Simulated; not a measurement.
ZnO (space group F-43m, No. 216): the geometry relaxed with DFT PBE, scalar-relativistic, plane waves, PAW.

```cif
data_structure
_symmetry_space_group_name_H-M 'P 1'
_symmetry_Int_Tables_number 1
_cell_length_a 4.6187
_cell_length_b 4.6187
_cell_length_c 4.6187
_cell_angle_alpha 90.000
_cell_angle_beta 90.000
_cell_angle_gamma 90.000
_cell_volume 98.53
loop_
_atom_site_label
_atom_site_type_symbol
_atom_site_fract_x
_atom_site_fract_y
_atom_site_fract_z
_atom_site_occupancy
Zn1 Zn 0.00000 0.00000 0.00000 1
O1 O 0.25000 0.25000 0.75000 1
Zn2 Zn 0.00000 0.50000 0.50000 1
O2 O 0.25000 0.75000 0.25000 1
Zn3 Zn 0.50000 0.00000 0.50000 1
O3 O 0.75000 0.25000 0.25000 1
Zn4 Zn 0.50000 0.50000 0.00000 1
O4 O 0.75000 0.75000 0.75000 1
```

Describe how the polyhedra about Zn are linked (bonds: O–Zn below 2.2 Å).

Zn: ZnO4 tetrahedron, sharing corners with twelve neighbours.

They form a three-dimensional framework of corner-sharing tetrahedra.

Centre to centre across a shared corner: 3.27 Å.

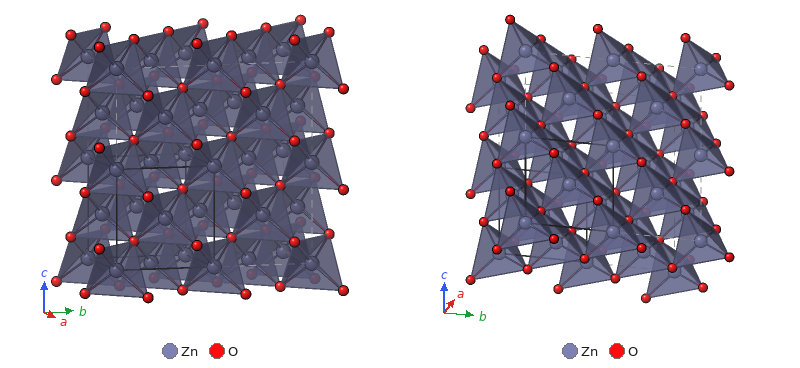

Polyhedra are drawn about Zn (bonds: O–Zn below 2.2 Å); other atoms are plain spheres. Two views of the same piece.

Timing: a run of the PBE cell relaxation behind this (2 atoms in its input) took 2.8 s on 4 threads of Intel Xeon at 2.3 GHz, with a peak memory of 0.39 GiB. The command was `dft run input.yaml --threads 4 --pin off --max-ram 2560MiB --backend cpu --events-out ev --progress --plain --runs-dir out`. The host was shared, and the program was a development build.
